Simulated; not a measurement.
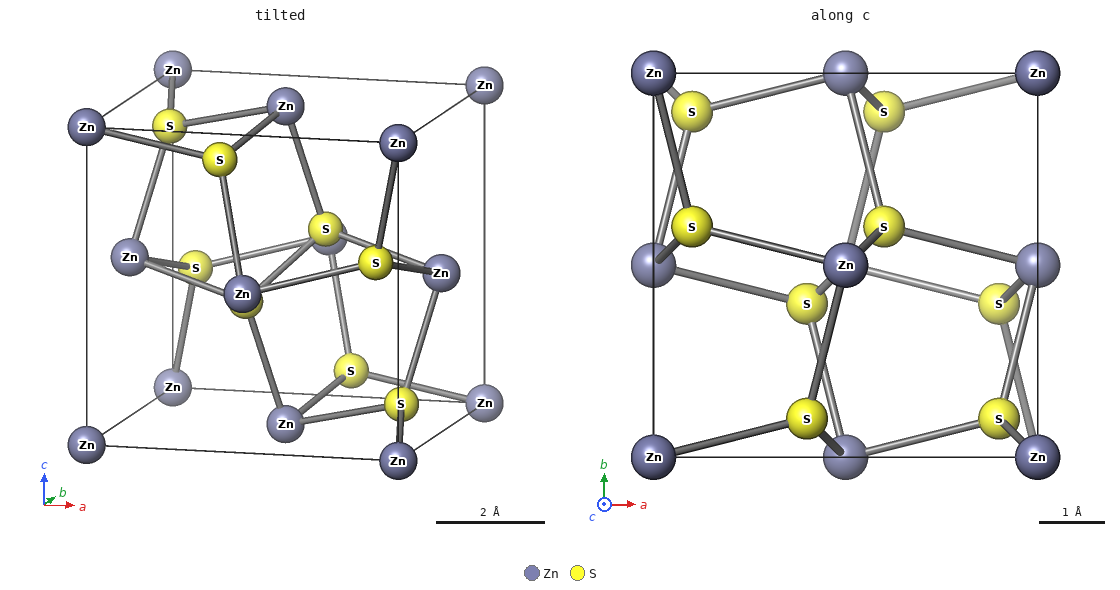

Figure: ball-and-stick view slightly off an axis and along the c axis. One conventional unit cell is framed, with atoms on its boundary repeated.

ZnS₂, pyrite, space group Pa-3 (No. 205), a = 5.999 Å, b = 5.999 Å, c = 5.999 Å, α = 90.00°, β = 90.00°, γ = 90.00°. Provenance: a structure listed in the Materials Project. Earlier steps of the study may have refined or changed the cell and positions. A calculation with the program used it as input.

This one geometry was computed with an electronic-structure code (DFT, plane waves, PAW) at three levels of theory: PBE, r2SCAN and LDA.

Which level gives the highest pressure at this volume, and what does that say about its equilibrium volume?

Answer. Highest: PBE (0.0 GPa), which points to the largest equilibrium volume. Lowest, with the smallest volume: LDA (-6.4 GPa). Levels within 0.5 GPa of each other can't be told apart.

How does the band gap change with the level of theory?

Answer. LDA: a gap of 1.22 eV, indirect; PBE: a gap of 1.39 eV, indirect; r2SCAN: a gap of 1.80 eV, indirect.

Collect the results in a table.

Answer.
| level | cutoff (eV) | k-mesh of the run's cell | gap (eV) | pressure (GPa) |
| --- | --- | --- | --- | --- |
| PBE | 420 | 6×6×6 | 1.39 | 0.0 |
| r2SCAN | 500 | 6×6×6 | 1.80 | -2.1 |
| LDA | 420 | 6×6×6 | 1.22 | -6.4 |

Gaps are taken on the k-mesh or band path of each run.

Wall-clock times with 12 atoms in the input: PBE single point, 92 s; LDA single point, 1.8 min; r2SCAN single point, 2.9 min. They ran on one thread of Intel Xeon Platinum 8259CL (Skylake/Cascade Lake). Launch command: `dft run input.yaml --threads 1 --pin off --max-ram 2560MiB --backend cpu --events-out ev --progress --plain --runs-dir out`. This isn't a like-for-like benchmark. The hosts were shared, so the times are rough. The program was a development build.
